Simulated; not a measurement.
Ni$_{2}$Ge: several calculations on one system

## 1. Relaxation

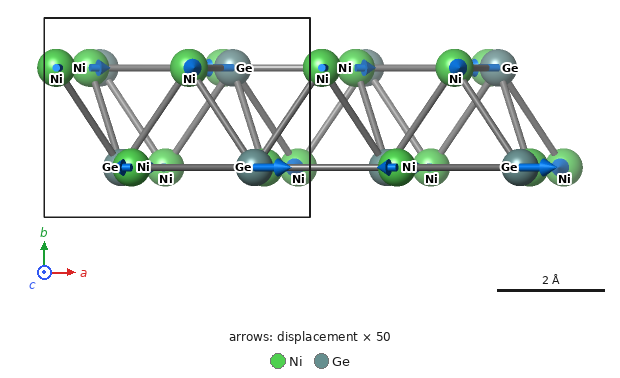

This is a relaxation of solid Ni₂Ge (set up in Pnma). The starting structure is drawn; blue arrows show the displacements (the part carried along by the change of the cell is left out), magnified 50 times.

The picture is a ball-and-stick view of the cell of the calculation, repeated 2 × 1 × 1 with one cell outlined, seen along the c axis.

Case: volume × 0.97, shape and atoms relaxed.

Computed with DFT PBEsol, scalar-relativistic, plane waves, PAW.

Input file:
```yaml
crystal:
  lattice:
    - [4.9976981402, 0.0, 0.0]
    - [0.0, 3.7498516646, 0.0]
    - [0.0, 0.0, 7.1083348329]
  atoms:
    - { symbol: Ni, position: [0.1725304127, 0.75, 0.4396650875] }
    - { symbol: Ni, position: [0.8274695873, 0.25, 0.5603349125] }
    - { symbol: Ni, position: [0.6725304127, 0.75, 0.0603349125] }
    - { symbol: Ni, position: [0.3274695873, 0.25, 0.9396650875] }
    - { symbol: Ni, position: [0.544566594, 0.75, 0.709782785] }
    - { symbol: Ni, position: [0.455433406, 0.25, 0.290217215] }
    - { symbol: Ni, position: [0.044566594, 0.75, 0.790217215] }
    - { symbol: Ni, position: [0.955433406, 0.25, 0.209782785] }
    - { symbol: Ge, position: [0.2091041108, 0.75, 0.1126476264] }
    - { symbol: Ge, position: [0.7908958892, 0.25, 0.8873523736] }
    - { symbol: Ge, position: [0.7091041108, 0.75, 0.3873523736] }
    - { symbol: Ge, position: [0.2908958892, 0.25, 0.6126476264] }
basis:
  ecutwfc: 420
kpoints:
  mp_grid: { grid: [8, 10, 6] }
hamiltonian:
  xc: pbesol
scf:
  occupations: { method: gaussian, width: 0.1 }
output:
  forces: true
  stress: true
  eigenvalues: true
  write_density: true
  write_potential: true
  elf: true
  volumetric_format: npy
relax:
  adjacent_minimum: "off"
  f_tol: 0.01
  max_steps: 30
  cell: { stress_tol: 0.1, fix: [volume] }
```

Command:
```bash
dft run input.yaml --threads 2 --pin off --max-ram 5120MiB --backend cpu --events-out ev --progress --plain --runs-dir out
```

Describe the change and its energy.

The largest moves relative to the cell, 0.018 Å, are those of Ni5, Ni6, Ni7 and Ni8. Ni7 goes roughly along −c. By element the largest moves are Ni 0.018 Å, Ge 0.016 Å. The drawn cell changes at constant volume: a 4.998 → 4.971 Å (−0.5 %), b 3.750 → 3.764 Å (+0.4 %), c 7.108 → 7.119 Å (+0.2 %). Near-neighbour distances that change, for instance: Ni1–Ge11 2.707 → 2.670 Å, Ni1–Ge11 (another image) 2.346 → 2.353 Å, Ni1–Ge9 2.332 → 2.338 Å, Ni5–Ge11 2.435 → 2.441 Å. The space group stays Pnma (No. 62). After 3 accepted moves (4 points after the start) the energy has fallen by 5.0 meV per cell of the calculation. Largest force component: 0.051 eV/Å at the start, 0.0044 eV/Å at the end. The pressure goes from 6.66 to 6.27 GPa. At 1 point the geometry stayed and the basis and grid were re-selected for the new cell (energy shift of less than 0.05 meV per cell of the calculation at most each time). Cost: 110 s on 2 threads of AMD EPYC 9R45 96-Core Processor (Zen 5), on a shared host, peak memory 1.6 GiB.

Limits of the set-up: an element that often carries a moment was run without spin polarisation.

## 2. Relaxation

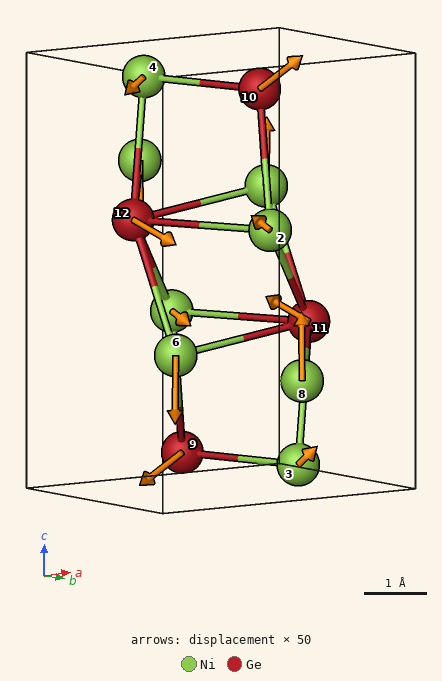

This is a relaxation of crystalline Ni$_{2}$Ge (set up in Pnma). The starting structure is drawn; orange arrows show the displacements (the part carried along by the change of the cell is left out), magnified 50 times.

Style: ball-and-stick. Shown: the cell of the calculation, from a free direction.

Computed with DFT PBEsol, scalar-relativistic, plane waves, PAW.

Input file:
```yaml
crystal:
  lattice:
    - [5.09612578, 0.0, 0.0]
    - [0.0, 3.78795382, 0.0]
    - [0.0, 0.0, 7.17851986]
  atoms:
    - { symbol: Ni, position: [0.17095228, 0.75, 0.4404533] }
    - { symbol: Ni, position: [0.82904772, 0.25, 0.5595467] }
    - { symbol: Ni, position: [0.67095228, 0.75, 0.0595467] }
    - { symbol: Ni, position: [0.32904772, 0.25, 0.9404533] }
    - { symbol: Ni, position: [0.544515, 0.75, 0.70656487] }
    - { symbol: Ni, position: [0.455485, 0.25, 0.29343513] }
    - { symbol: Ni, position: [0.044515, 0.75, 0.79343513] }
    - { symbol: Ni, position: [0.955485, 0.25, 0.20656487] }
    - { symbol: Ge, position: [0.212596, 0.75, 0.11400951] }
    - { symbol: Ge, position: [0.787404, 0.25, 0.88599049] }
    - { symbol: Ge, position: [0.712596, 0.75, 0.38599049] }
    - { symbol: Ge, position: [0.287404, 0.25, 0.61400951] }
basis:
  ecutwfc: 420
kpoints:
  mp_grid: { grid: [8, 10, 6] }
hamiltonian:
  xc: pbesol
scf:
  occupations: { method: gaussian, width: 0.1 }
output:
  forces: true
  stress: true
  eigenvalues: true
  write_density: true
  write_potential: true
  elf: true
  volumetric_format: npy
relax:
  adjacent_minimum: "off"
  f_tol: 0.005
  max_steps: 80
  cell: { stress_tol: 0.05 }
```

Command:
```bash
dft run input.yaml --threads 2 --pin off --max-ram 5120MiB --backend cpu --events-out ev --progress --plain --runs-dir out
```

Q: What did the optimiser do to the structure, and how much energy did it gain?

A: The largest moves relative to the cell, 0.023 Å, are those of Ni5, Ni6, Ni7 and Ni8. Ni8 goes along +c. Largest moves by element: Ni 0.023 Å, Ge 0.020 Å. The volume changes by −0.9 %, with a 5.096 → 5.049 Å (−0.9 %), b unchanged at 3.788 Å, c 7.179 → 7.181 Å (0.0 %). Among the contacts that change: Ni1–Ge11 2.788 → 2.735 Å, Ni5–Ge12 2.397 → 2.390 Å, Ni5–Ge11 2.455 → 2.460 Å. The space group stays Pnma (No. 62). The energy falls by 10.5 meV per cell of the calculation in 3 accepted moves (4 points after the start). Largest force component: 0.048 eV/Å at the start, 0.0037 eV/Å at the end. The pressure goes from −1.34 to 0.00 GPa. The SCF was repeated once at an unchanged geometry on a basis and grid sized afresh for the cell, which shifted the energy by 0.5 meV per cell of the calculation at most.

Limits of the set-up: an element that often carries a moment was run without spin polarisation.

## 3. A change

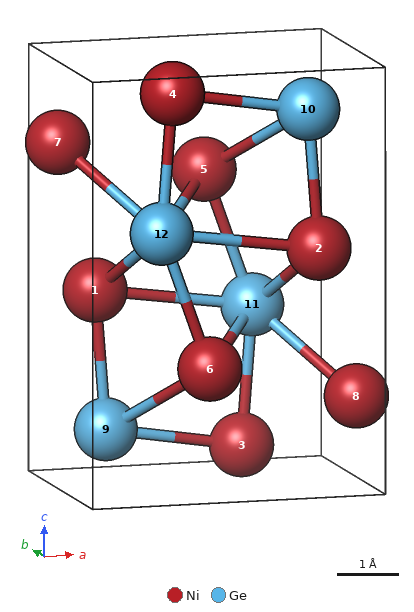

Reference structure: solid Ni2Ge (set up in Pnma). The picture is a ball-and-stick view of the cell of the calculation, seen slightly off an axis.

All numbers below come from an electronic-structure code, DFT PBEsol, scalar-relativistic, plane waves, PAW. Settings: plane-wave cutoff 420 eV; k-point mesh 8 × 10 × 6; occupations gaussian; smearing width 0.1 eV; no spin polarisation.

The variant: The volume is changed by −3.0 %. The cell's shape and the atoms are relaxed at that volume.

What is the effect?

Answer. It costs 6.5 meV per atom. The pressure goes from 0.0 to 6.3 GPa. The drawn cell changes as follows: a 5.049 → 4.971 Å (−1.5 %), b 3.788 → 3.764 Å (−0.6 %), c 7.181 → 7.119 Å (−0.9 %); the volume changes by −3.0 %. The largest moves relative to the cell, 0.018 Å, are those of Ni5, Ni6, Ni7 and Ni8. Ni7 goes roughly along −c. Largest moves by element: Ni 0.018 Å, Ge 0.016 Å. Some distances before and after: Ge–Ni 2.735 → 2.670 Å, Ge–Ni 2.600 → 2.578 Å, Ge–Ni 2.390 → 2.370 Å, Ge–Ni 2.460 → 2.441 Å. The space group stays Pnma (No. 62).

The changed structure in the same view:

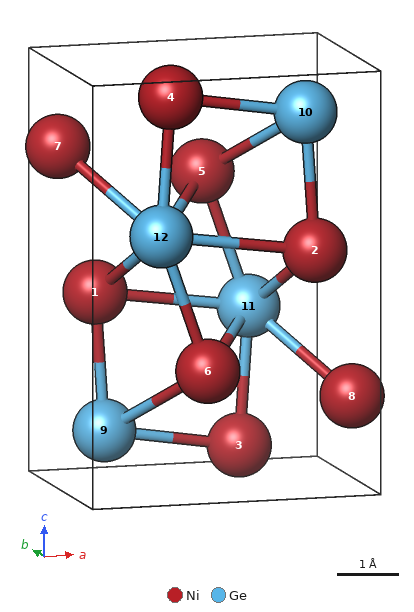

Limits of the set-up: an element that often carries a moment was run without spin polarisation.
